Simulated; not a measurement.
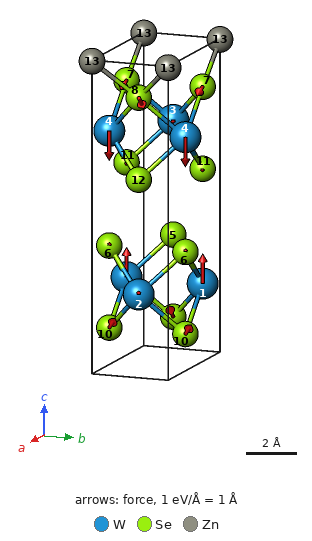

Starting geometry of crystalline ZnW$_{4}$Se$_{8}$ (set up in P2/m) (coarse preliminary run) with the computed forces as red arrows. The picture is a ball-and-stick view of the cell of the calculation, reduced to other axes, seen slightly off an axis. Lengths and directions refer to the drawn axes.

Case: 1 Zn put on empty site 1 of 2 host cells, relaxed.

All numbers below come from DFT PBE+D3(BJ), scalar-relativistic, plane waves, PAW.

The input:
```yaml
crystal:
  lattice:
    - [6.5579691873, 0.0, 0.0]
    - [-1.6394922968, 2.8396839567, 0.0]
    - [0.0, 0.0, 12.8726683244]
  atoms:
    - { symbol: W, position: [0.3333333333, 0.3333333333, 0.2483896648] }
    - { symbol: W, position: [0.8333333333, 0.3333333333, 0.2483896648] }
    - { symbol: W, position: [0.1666666667, 0.6666666667, 0.7450815538] }
    - { symbol: W, position: [0.6666666667, 0.6666666667, 0.7450815538] }
    - { symbol: Se, position: [0.1666666667, 0.6666666667, 0.3792310561] }
    - { symbol: Se, position: [0.6666666667, 0.6666666667, 0.3792310561] }
    - { symbol: Se, position: [0.3333333333, 0.3333333333, 0.8759230043] }
    - { symbol: Se, position: [0.8333333333, 0.3333333333, 0.8759230043] }
    - { symbol: Se, position: [0.1666666667, 0.6666666667, 0.1175482143] }
    - { symbol: Se, position: [0.6666666667, 0.6666666667, 0.1175482143] }
    - { symbol: Se, position: [0.3333333333, 0.3333333333, 0.6142401625] }
    - { symbol: Se, position: [0.8333333333, 0.3333333333, 0.6142401625] }
    - { symbol: Zn, position: [0.0, 0.0, -0.0032643907] }
basis:
  ecutwfc: 420
kpoints:
  mp_grid: { grid: [6, 6, 2] }
hamiltonian:
  xc: pbe
  dispersion: d3bj
scf:
  occupations: { method: gaussian, width: 0.1 }
output:
  forces: true
  stress: true
  eigenvalues: true
relax:
  adjacent_minimum: "off"
  f_tol: 0.0325
  max_steps: 70
  cell: { stress_tol: 0.24 }
```

Run as
```bash
dft run input.yaml --threads 2 --pin off --max-ram 5120MiB --backend cpu --events-out ev --progress --plain --runs-dir out
```

Question: What follows when this structure is relaxed?

Answer: It isn't relaxed: the largest force vector, on W atoms, is 1.25 eV/Å. The final displacements follow the starting forces only in part (cosine between the two patterns 0.63). After 7 accepted moves (10 points after the start) the energy has fallen by 89.4 meV per atom. The largest force component goes from 1.2 to 0.007 eV/Å. Pressure: 6.08 GPa at the start and 0.01 GPa at the end. The line search rejected the trial step at point 8 of the run, counted from 0. The SCF was repeated twice at an unchanged geometry on a basis and grid sized afresh for the cell, which shifted the energy by 1.2 meV per atom at most. The largest moves relative to the cell, 0.71 Å, are those of Se8 and Se9. Se9 goes along [1 0 2]. Largest moves by element: Se 0.71 Å, W 0.48 Å. Zn stays in place. The drawn cell changes as follows: a 5.679 → 5.693 Å (+0.2 %), b 3.279 → 3.277 Å (−0.1 %), c 12.873 → 14.734 Å (+14.5 %), β 90.0° → 89.0°; the volume changes by +14.7 %. Among the contacts that change: Se8–Zn13 2.450 → 3.167 Å, Se10–Zn13 2.450 → 3.046 Å, W1–Se10 2.534 → 2.550 Å, W1–Se9 2.534 → 2.541 Å. The space group stays P2/m (No. 10). Cost: 7.7 min on 2 threads of Arm Neoverse V1, with other jobs on the host, peak memory 1.2 GiB.
